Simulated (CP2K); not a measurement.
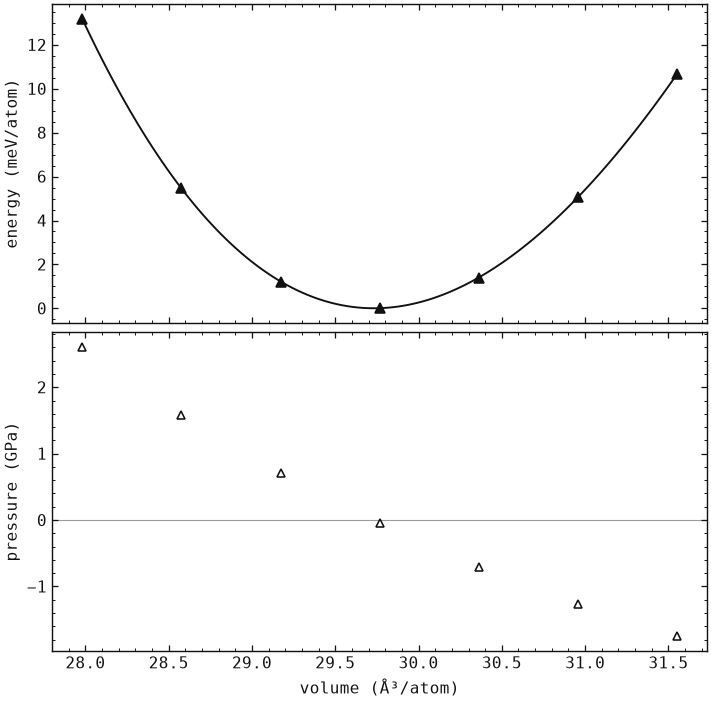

The figure shows the energy and pressure against volume for SnTe, space group Pm-3m (No. 221).

The given structure:
```
CELL_PARAMETERS angstrom
3.90470 0.00000 0.00000
0.00000 3.90470 0.00000
0.00000 0.00000 3.90470
ATOMIC_POSITIONS crystal
Te 0.50000 0.50000 0.50000
Sn 0.00000 0.00000 0.00000
```

Calculation (CP2K 2026.2): DFT in Gaussian orbitals with a plane-wave density, no spin polarisation; energies at scaled volumes of the given cell, shape and fractions fixed, counted from the fit's minimum, third-order Birch-Murnaghan fit. Level: PBE.

```tsv
setting	value
k mesh	7×7×7
occupations	Fermi–Dirac
smearing width	0.05 eV
potentials	GTH PBE with UZH TZVP basis
density cutoff	8163 eV
program settings	ngrids 5, basis sets Te TZVP-MOLOPT-PBE-GTH-q6, basis sets Sn TZVP-MOLOPT-PBE-GTH-q4, cutoff ry 600 Ry, rel cutoff ry 60 Ry
```

**How stiff is the solid, and where is its volume at rest?**

A third-order Birch–Murnaghan fit gives V0 = 29.73 Å³/atom, B0 = 35.4 GPa and B′ = 6.2.

**Read off the course of the pressure.**

It falls from 2.61 GPa at volume 27.98 Å³/atom to −1.75 GPa at 31.55 Å³/atom, and changes sign near 29.74 Å³/atom.

Run time: the PBE equation of state behind this (2 atoms in its input) needed 67 s of wall time on one thread of Arm Neoverse V1. The host was shared with other jobs.
